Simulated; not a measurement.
```
Bi Si O
1.0
     5.02630   -5.02630    0.00000
    -5.02630   -5.02630    0.00000
     0.00000    0.00000   -7.37173
Bi Si O
1 7 16
Direct
  0.50000 0.50000 0.00000
  0.00000 0.50000 0.54021
  0.00000 0.00000 0.00000
  0.50000 0.00000 0.45979
  0.77605 0.26660 0.26818
  0.26660 0.22395 0.73182
  0.22395 0.73340 0.26818
  0.73340 0.77605 0.73182
  0.92897 0.31588 0.42604
  0.46758 0.26055 0.83334
  0.42406 0.81987 0.34251
  0.89029 0.85338 0.87130
  0.85338 0.10971 0.12870
  0.31588 0.07103 0.57396
  0.26055 0.53242 0.16666
  0.81987 0.57594 0.65749
  0.73945 0.46758 0.16666
  0.18013 0.42406 0.65749
  0.14662 0.89029 0.12870
  0.68412 0.92897 0.57396
  0.57594 0.18013 0.34251
  0.10971 0.14662 0.87130
  0.07103 0.68412 0.42604
  0.53242 0.73945 0.83334
```

Spin-polarised.

Level of theory: DFT PBE, scalar-relativistic, plane waves, PAW.

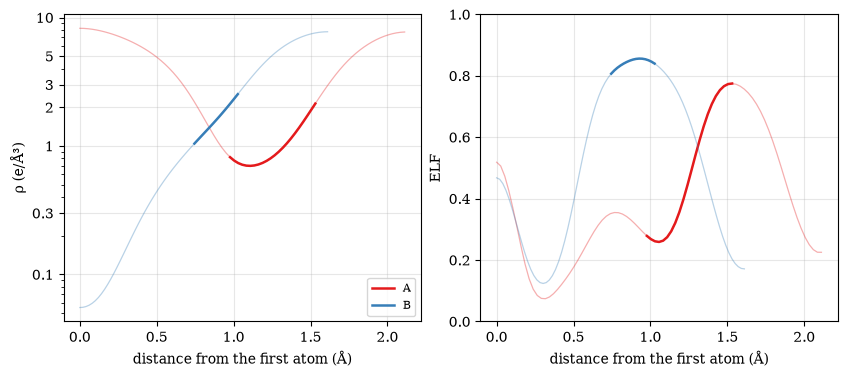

Si$_{7}$BiO$_{16}$ (cell with a defect). Valence charge density (pseudo) and electron localisation function along straight lines between neighbouring atoms. Thin, pale parts lie inside the atomic spheres.

The density is the valence pseudo-density of a PAW calculation; it isn't the true density close to the nuclei.

Question: Which curve belongs to which contact (Bi–O and Si–O)? The first atom named is at distance zero.

Answer: Curve A: Bi–O (2.11 Å): ρ at the midpoint is about 0.71 e/Å³; the ELF peaks at about 0.75 in the valence shell of O, 0.6 Å from its nucleus, and drops to about 0.25 between the two atoms: no localised pair shows between them. Curve B: Si–O (1.61 Å): the density is about 1.2 e/Å³ at the midpoint; the ELF peaks at about 0.85 between the atoms (a polar covalent bond).

The PBE relaxation behind this (24 atoms in its input) took 14 s of wall time on 8 threads of Arm Neoverse V1, with a peak memory of 0.62 GiB. Command: `dft run input.yaml --threads 8 --pin off --max-ram 16384MiB --backend cpu --events-out ev --progress --plain --runs-dir out`. The host was shared with other jobs. The program was a development build.
